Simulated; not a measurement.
## Run report: WC, molecular dynamics (part 3 of 3)

Continued. System: WC (P-6m2, 16 atoms in the cell). Method: DFT r2SCAN, scalar-relativistic, plane waves, PAW, PAW set soft_1, no spin polarisation; cutoff 500 eV, 2×2×2 k-mesh, Fermi–Dirac smearing of 0.24 eV. The structure derives from an entry of the Crystallography Open Database. It belongs to a series of runs on one base structure; here: dynamics from the start.

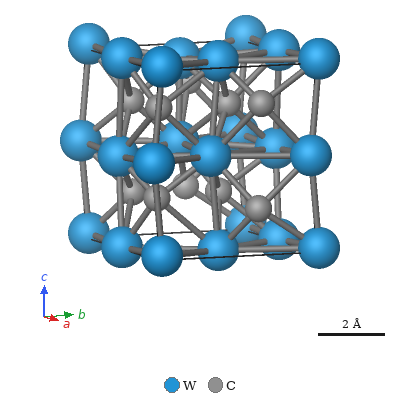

Fig. 1: The geometry at step 73 of the log (ball-and-stick view of the cell of the calculation, seen slightly off an axis).

Trajectory as extended XYZ, continued
```
16
Lattice="-2.9957 -5.1887 0.0000 4.4935 -2.5943 0.0000 0.0000 0.0000 5.8448" Properties=species:S:1:pos:R:3:forces:R:3 step=37 time_fs=27.8 energy=-85196.54068 temperature=1987.1
W    -0.0053   -5.2125   -0.0398    1.7069   1.1481   1.3865
C     1.4286   -4.1594    1.3660    0.2431  -0.9043   0.1794
W    -0.1503   -5.1737    3.0079    3.9138   0.8885  -2.6243
C     1.5745   -4.1650    4.2713   -0.4732  -1.3667   0.4107
W    -1.5413   -2.7266    0.0593   -0.6302   3.1025  -3.7204
C    -0.2676   -1.7515    1.2713    4.1390   1.8984   1.3729
W    -1.3784   -2.4620    2.7756   -3.6184  -1.1763   4.3668
C    -0.1164   -1.5612    4.4437    1.8553  -2.3344  -0.8318
W     1.5437   -2.4916   -0.1236   -0.9739  -1.5612   1.5325
C     2.9412   -1.5946    1.4185   -0.0431  -1.2027   0.3830
W     1.5139   -2.4453    2.8707   -0.3694  -2.4086   0.0843
C     3.1351   -1.8235    4.3530   -1.7683   2.0709   0.9378
W     0.1337   -0.0042    0.0850   -3.4351   0.7000  -1.4651
C    -1.5582   -4.2684    1.5569    0.4326  -0.6557  -0.1633
W    -0.0511   -0.0023    2.9942    0.8825   1.1070  -2.0580
C    -1.3673   -4.3437    4.4141   -1.8615   0.6942   0.2088
16
Lattice="-2.9957 -5.1887 0.0000 4.4935 -2.5943 0.0000 0.0000 0.0000 5.8448" Properties=species:S:1:pos:R:3:forces:R:3 step=46 time_fs=34.5 energy=-85196.04456 temperature=1909.8
W     0.0022   -5.2065   -0.0221    1.4253   1.6799   0.4475
C     1.5492   -4.0947    1.4279   -0.6842  -1.6095  -0.3569
W    -0.1773   -5.1550    2.9923    3.4552   0.9433  -1.2024
C     1.4839   -4.0831    4.3321    0.3905  -2.6755  -0.1614
W    -1.5727   -2.7433    0.0425    0.8870   3.8275  -1.4785
C    -0.1116   -1.7238    1.3761    1.6639   0.5699   0.0681
W    -1.3697   -2.4245    2.7736   -3.7300  -1.8329   3.9221
C    -0.0093   -1.5857    4.4327    0.6734  -1.9782  -0.7112
W     1.5617   -2.4725   -0.1655   -0.7413  -1.7672   3.0974
C     2.9053   -1.5945    1.3549    0.6910  -1.0338   1.3004
W     1.5339   -2.4448    2.8944   -0.6000  -1.8411  -0.6830
C     3.2356   -1.8847    4.3811   -3.7961   3.2392   1.6193
W     0.1402   -0.0385    0.0928   -3.3421   1.3708  -1.3803
C    -1.6335   -4.3529    1.6410    1.3759   1.2515  -1.2548
W    -0.0744    0.0026    3.0059    2.2248   0.3788  -2.6762
C    -1.4728   -4.2794    4.4550    0.1067  -0.5227  -0.5501
16
Lattice="-2.9957 -5.1887 0.0000 4.4935 -2.5943 0.0000 0.0000 0.0000 5.8448" Properties=species:S:1:pos:R:3:forces:R:3 step=55 time_fs=41.2 energy=-85195.26554 temperature=2084.6
W     0.0227   -5.1924   -0.0187    0.5698   1.6401   0.4317
C     1.5727   -4.0231    1.4660   -0.6458  -2.3606  -0.5751
W    -0.1972   -5.1356    2.9712    3.3886   0.9142  -0.1908
C     1.3880   -4.1611    4.4200    1.2226  -1.8020  -0.9832
W    -1.5968   -2.7512    0.0473    1.1870   4.2058  -0.3295
C     0.0694   -1.6816    1.4532   -0.7095  -0.1499   0.1087
W    -1.3618   -2.3974    2.7822   -3.3526  -2.1768   3.0699
C     0.0791   -1.6812    4.3845   -0.7346  -0.0040  -0.2084
W     1.5786   -2.4554   -0.2086   -0.5456  -2.3046   4.7924
C     2.8644   -1.5918    1.3542    1.5183  -0.5162   1.5559
W     1.5423   -2.4386    2.9220   -0.4264  -1.8705  -1.3298
C     3.2571   -1.8529    4.4383   -3.8604   2.5934   0.9669
W     0.1406   -0.0691    0.1104   -2.8982   1.8469  -1.6822
C    -1.6758   -4.3514    1.7081    1.5279   1.8405  -2.0566
W    -0.0859    0.0148    3.0157    2.3723   0.1695  -1.9710
C    -1.5728   -4.1974    4.5099    1.3868  -2.0258  -1.5990
16
Lattice="-2.9957 -5.1887 0.0000 4.4935 -2.5943 0.0000 0.0000 0.0000 5.8448" Properties=species:S:1:pos:R:3:forces:R:3 step=64 time_fs=48.0 energy=-85194.40379 temperature=2218.0
W     0.0401   -5.1742   -0.0151   -0.9411   1.3282   1.3134
C     1.5964   -3.9897    1.5333   -0.5392  -2.5670  -1.1735
W    -0.2209   -5.1127    2.9485    3.4834   0.4836   0.1214
C     1.2690   -4.3674    4.4101    2.7381   1.0852  -1.0267
W    -1.6171   -2.7458    0.0628    1.2944   3.7756  -0.2692
C     0.1697   -1.6824    1.4611   -1.4513   0.0684   0.6046
W    -1.3548   -2.3852    2.8060   -3.1182  -2.0103   2.7052
C     0.1659   -1.7446    4.3524   -2.7508   1.3839   0.1019
W     1.5968   -2.4500   -0.2497   -0.9028  -3.3271   6.9423
C     2.9112   -1.5458    1.3790    1.1325  -0.8121   1.7484
W     1.5608   -2.4306    2.9643   -0.1470  -1.5034  -3.0305
C     3.1743   -1.7336    4.5598   -1.2474   0.4879  -1.9891
W     0.1402   -0.0753    0.1250   -2.9452   1.9982  -1.4167
C    -1.6759   -4.2174    1.7269    0.9247   0.3208  -1.8535
W    -0.0967    0.0336    3.0126    1.9551   1.0837  -0.7733
C    -1.7047   -4.2019    4.5457    2.5149  -1.7957  -2.0048
16
Lattice="-2.9957 -5.1887 0.0000 4.4935 -2.5943 0.0000 0.0000 0.0000 5.8448" Properties=species:S:1:pos:R:3:forces:R:3 step=73 time_fs=54.8 energy=-85193.49232 temperature=2045.4
W     0.0619   -5.1460    0.0079   -1.7507   1.3640   2.0831
C     1.5401   -4.0018    1.5930    0.0560  -2.2957  -1.3548
W    -0.2466   -5.0953    2.9431    3.7153   0.0662   0.2355
C     1.2895   -4.5486    4.3765    2.6238   2.6296  -0.8691
W    -1.6455   -2.7393    0.0784    1.5490   3.5826  -1.4730
C     0.2365   -1.6731    1.5160   -1.7465   0.7063   0.0482
W    -1.3540   -2.3745    2.8353   -3.2075  -1.2708   2.9002
C     0.1325   -1.6918    4.3527   -2.2825   0.5777   0.5389
W     1.5928   -2.4635   -0.2710   -2.1668  -3.1506   8.3111
C     3.0460   -1.5344    1.4127   -0.0600  -0.8081   1.6161
W     1.5690   -2.4185    3.0047   -0.2495  -0.8742  -3.8469
C     3.0647   -1.6276    4.6664    1.1112  -0.7504  -4.1921
W     0.1424   -0.0526    0.1276   -3.3559   1.2422  -0.5377
C    -1.5961   -4.0558    1.6995    0.1567  -2.3155  -1.2924
W    -0.1203    0.0563    3.0034    2.3207   1.5761  -0.7145
C    -1.7759   -4.2702    4.5240    3.2866  -0.2792  -1.4525
16
Lattice="-2.9957 -5.1887 0.0000 4.4935 -2.5943 0.0000 0.0000 0.0000 5.8448" Properties=species:S:1:pos:R:3:forces:R:3 step=82 time_fs=61.5 energy=-85193.57202 temperature=2098.9
W     0.0856   -5.1117    0.0284   -1.8437   0.9977   1.5636
C     1.4732   -4.0427    1.6455    0.7100  -1.6789  -1.5206
W    -0.2618   -5.0823    2.9246    4.5664  -0.2464   0.9631
C     1.3659   -4.6449    4.3242    1.3744   3.0143  -0.1668
W    -1.6831   -2.7318    0.1042    2.1394   3.7376  -2.5711
C     0.2220   -1.6525    1.6168   -1.4599   1.2536  -1.4557
W    -1.3486   -2.3632    2.8763   -3.6547  -2.0510   2.2081
C     0.0161   -1.6018    4.3543   -0.4637  -0.7710   1.2476
W     1.5730   -2.4667   -0.2803   -1.9736  -1.9295   7.5524
C     3.1516   -1.5291    1.4800   -1.1253  -0.5265   0.5017
W     1.5698   -2.3966    3.0246   -0.8276  -0.8366  -3.3560
C     3.0021   -1.5358    4.6243    0.9943  -1.7304  -3.3410
W     0.1333   -0.0230    0.1304   -3.0624   0.4827  -0.7246
C    -1.4640   -4.0484    1.5965   -0.4369  -2.2228  -0.2862
W    -0.1395    0.0738    2.9935    2.7569   1.3861  -0.4676
C    -1.7111   -4.3651    4.4585    2.3062   1.1212  -0.1469
16
Lattice="-2.9957 -5.1887 0.0000 4.4935 -2.5943 0.0000 0.0000 0.0000 5.8448" Properties=species:S:1:pos:R:3:forces:R:3 step=92 time_fs=69.0 energy=-85193.26534 temperature=2327.4
W     0.1153   -5.0947    0.0287   -1.7393  -0.0018   0.3227
C     1.4722   -4.1249    1.6727    0.8778  -0.5620  -1.8234
W    -0.2639   -5.0695    2.9091    6.2779  -1.0309   1.8875
C     1.4708   -4.6947    4.2242   -0.5067   3.0118   1.4447
W    -1.7309   -2.7194    0.1242    3.4945   2.9690  -1.8162
C     0.1547   -1.5929    1.6901   -0.5884   0.8086  -2.3570
W    -1.3476   -2.3445    2.9475   -3.2217  -3.5995   0.2761
C    -0.1206   -1.5136    4.3706    1.2096  -1.4302   2.1576
W     1.5369   -2.4713   -0.2727   -1.0326  -0.6403   5.9619
C     3.1924   -1.5287    1.5706   -1.6433  -0.4142  -1.1632
W     1.5766   -2.3761    3.0305   -1.9325  -1.3038  -3.0409
C     2.9532   -1.4952    4.4844    0.4628  -1.9080  -0.6121
W     0.1054    0.0067    0.1311   -2.0748   0.1108  -1.1245
C    -1.3062   -4.1802    1.5168   -2.6977   1.0671  -1.4738
W    -0.1519    0.0948    3.0022    3.3145   1.0291  -0.1713
C    -1.5741   -4.4102    4.3769   -0.2001   1.8945   1.5320
16
Lattice="-2.9957 -5.1887 0.0000 4.4935 -2.5943 0.0000 0.0000 0.0000 5.8448" Properties=species:S:1:pos:R:3:forces:R:3 step=101 time_fs=75.8 energy=-85193.09288 temperature=1952.9
W     0.1405   -5.0707    0.0155   -2.0045  -0.8127  -0.3587
C     1.5403   -4.2120    1.6633   -0.0423   0.3732  -1.8616
W    -0.2339   -5.0515    2.9176    5.7824  -0.6071   0.8383
C     1.5718   -4.6390    4.1944   -3.0827   3.0954   2.4854
W    -1.7573   -2.6914    0.1218    4.8739   3.0925  -1.5691
C     0.1180   -1.5084    1.7154    0.0461  -0.4348  -2.2482
W    -1.3594   -2.3199    3.0008   -1.5441  -4.4026  -1.5531
C    -0.2235   -1.4961    4.4596    2.0061  -1.0417   1.8907
W     1.5105   -2.4840   -0.2503   -0.2375   0.1077   4.9575
C     3.1975   -1.5852    1.5849   -1.9195   0.3636  -1.5811
W     1.5967   -2.3623    3.0368   -3.1853  -2.1275  -3.6103
C     2.9347   -1.5041    4.3389    0.3772  -0.7801   1.9277
W     0.0904    0.0292    0.1334   -1.6250  -0.0722  -0.8939
C    -1.2502   -4.2127    1.3783   -2.5334   0.7868   0.3763
W    -0.1601    0.1020    3.0217    3.7426   1.0237  -0.0452
C    -1.5373   -4.3588    4.3615   -0.6538   1.4358   1.2451
16
Lattice="-2.9957 -5.1887 0.0000 4.4935 -2.5943 0.0000 0.0000 0.0000 5.8448" Properties=species:S:1:pos:R:3:forces:R:3 step=110 time_fs=82.5 energy=-85193.73312 temperature=2930.6
W     0.1663   -5.0416    0.0032   -3.1477  -1.1779  -0.3025
C     1.6016   -4.2945    1.5801   -1.2136   1.1839  -0.3494
W    -0.1803   -5.0240    2.9408    3.9216  -0.2319  -0.2694
C     1.5399   -4.5376    4.2373   -2.4639   3.2498   1.6722
W    -1.7681   -2.6592    0.1242    6.3638   3.5288  -2.2045
C     0.1204   -1.4652    1.6369   -0.0200  -1.4683  -0.2849
W    -1.3855   -2.3024    3.0458   -0.6972  -3.6045  -1.8906
C    -0.2916   -1.5116    4.6391    1.8788  -0.6610  -0.5419
W     1.4765   -2.4900   -0.2186    0.2739   0.5968   4.6408
C     3.1188   -1.6465    1.5807   -1.0212   0.7910  -1.0730
W     1.6110   -2.3500    3.0361   -2.8941  -2.1172  -3.3008
C     2.9454   -1.4672    4.3442    0.0166  -0.9850   1.5012
W     0.0803    0.0395    0.1452   -1.7899   0.7406  -0.9747
C    -1.2566   -4.2066    1.2167   -1.4873  -0.5792   3.6952
W    -0.1427    0.1085    3.0318    2.8268   0.6026   0.2320
C    -1.5266   -4.2518    4.4229   -0.5464   0.1314  -0.5495
```

This output came from the following input.

Input
```yaml
crystal:
  lattice:
    - [-2.995677, -5.188665, 0.0]
    - [4.493515, -2.594332, 0.0]
    - [0.0, 0.0, 5.84477]
  atoms:
    - { symbol: W, position: [0.75, 0.5, 0.0] }
    - { symbol: C, position: [0.5, 0.6666667, 0.25] }
    - { symbol: W, position: [0.75, 0.5, 0.5] }
    - { symbol: C, position: [0.5, 0.6666667, 0.75] }
    - { symbol: W, position: [0.5, 0.0, 0.0] }
    - { symbol: C, position: [0.25, 0.1666667, 0.25] }
    - { symbol: W, position: [0.5, 0.0, 0.5] }
    - { symbol: C, position: [0.25, 0.1666667, 0.75] }
    - { symbol: W, position: [0.25, 0.5, 0.0] }
    - { symbol: C, position: [0.0, 0.6666667, 0.25] }
    - { symbol: W, position: [0.25, 0.5, 0.5] }
    - { symbol: C, position: [0.0, 0.6666667, 0.75] }
    - { symbol: W, position: [0.0, 0.0, 0.0] }
    - { symbol: C, position: [0.75, 0.1666667, 0.25] }
    - { symbol: W, position: [0.0, 0.0, 0.5] }
    - { symbol: C, position: [0.75, 0.1666667, 0.75] }
basis:
  ecutwfc: 500.0
kpoints:
  mp_grid: { grid: [2, 2, 2] }
hamiltonian:
  xc: r2scan
  pseudopotentials: { kind: paw, paw: { folder: soft_1 } }
scf:
  occupations: { method: fermi_dirac, width: 0.24 }
  lower_state_search: "off"
md:
  timestep: 0.75
  n_steps: 110
  ensemble: nvt_langevin
  temperature: 2800.0
  initial_velocities: maxwell_boltzmann
  seed: 835956
  friction: 0.02
```

Run as:
```bash
dft run input.yaml --threads 2 --pin off --max-ram 5120MiB --backend cpu --events-out ev --progress --plain --runs-dir out
```

Results in brief

| quantity | value |
| --- | --- |
| outcome | finished |
| mean temperature over the second half | 2176 K |
| trajectory | 110 steps, 82.5 fs |
| ensemble | nvt_langevin |
| temperature in the input | 2800.0 K |
| time step | 0.75 fs |
| space group of the start (tolerance 0.01 Å) | P-6m2 (187) |
| electrons treated | 144 |
| potential energy (free energy of the electrons) (last step) | −85193.7331 eV |
| Fermi energy (last step) | 18.751 eV |
| largest force (length of the vector) (last step) | 7.603 eV/Å |
| hardware | 2 threads of Arm Neoverse V1, 24 GiB of memory available, shared host |
| wall time | 24 min (CPU time 48 min) |
| peak memory | 0.99 GiB |

Remarks

Spin–orbit coupling is left out, which matters for W. The k-point mesh may be coarse for a cell of this size, so the results may not be converged. So short a trajectory is not equilibrated. The logged temperature at the start can lie below the typed one, since it is counted over all degrees of freedom.
